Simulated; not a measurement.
System: bcc W, space group Im-3m (No. 229), 1 atom in the primitive cell. The cell is scaled at fixed shape and fractional positions; at the middle volume, cubic a = 3.165 Å. r2SCAN, built-in PAW, no spin polarisation, no spin-orbit coupling, 12×12×12 k mesh, 500 eV cutoff, Fermi-Dirac smearing of 0.05 eV.

It is a metal. At 15.85 Å³/atom some levels near the Fermi level are N single above at +0.68 eV, Γ triple below at −1.16 eV, P triple below at −3.05 eV and Γ band bottom at −9.98 eV (named by k point, degeneracy and side).

> How does each level move against the Fermi level from 14.90 Å³/atom to 16.80 Å³/atom?

N single above goes from +0.88 to +0.49 eV, Γ triple below goes from −1.33 to −1.07 eV, P triple below goes from −3.25 to −2.90 eV and Γ band bottom goes from −10.38 to −9.65 eV. The Fermi level lies 10.38 eV above the band bottom at the smallest volume and 9.65 eV at the largest, a power law of about V^−0.60.

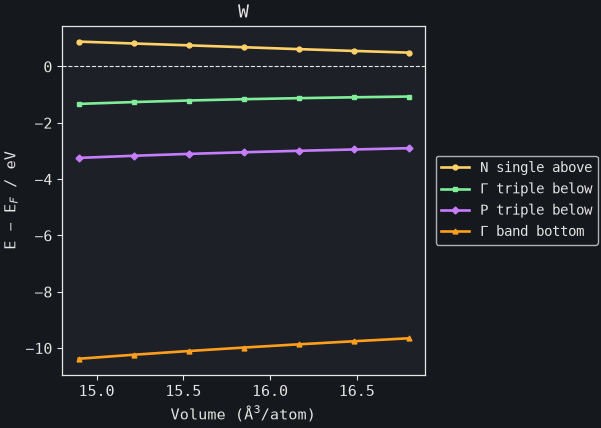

Levels at named k points against volume, from the Fermi level of each run. Each is named by its point, its degeneracy (spin aside) and its side of the Fermi level at the middle volume, where it is the nearest level on that side; the band bottom is the lowest valence level above the core-like shells.

| volume | N single above (eV) | Γ triple below (eV) | P triple below (eV) | Γ band bottom (eV) |
| --- | --- | --- | --- | --- |
| 14.90 Å³/atom | 0.88 | −1.33 | −3.25 | −10.38 |
| 15.21 Å³/atom | 0.82 | −1.26 | −3.17 | −10.24 |
| 15.53 Å³/atom | 0.75 | −1.21 | −3.10 | −10.11 |
| 15.85 Å³/atom | 0.68 | −1.16 | −3.05 | −9.98 |
| 16.16 Å³/atom | 0.62 | −1.13 | −3.00 | −9.87 |
| 16.48 Å³/atom | 0.55 | −1.09 | −2.95 | −9.76 |
| 16.80 Å³/atom | 0.49 | −1.07 | −2.90 | −9.65 |

Spin-orbit coupling is left out, which matters for W. The PAW data sets were made with another functional. The Fermi level is that of this mesh and smearing. The pressure runs from 24 to −15 GPa along the series.

Time and hardware: 7 timed runs behind this (r2SCAN single point) took 0.89 to 1.1 s of wall time each (median 1.1 s), on 2 threads of Arm Neoverse V2. Launch command: `dft run input.yaml --threads 2 --pin off --max-ram 5632MiB --backend cpu --events-out ev --progress --plain --runs-dir out`. The hosts were shared with other jobs. The program was a development build.
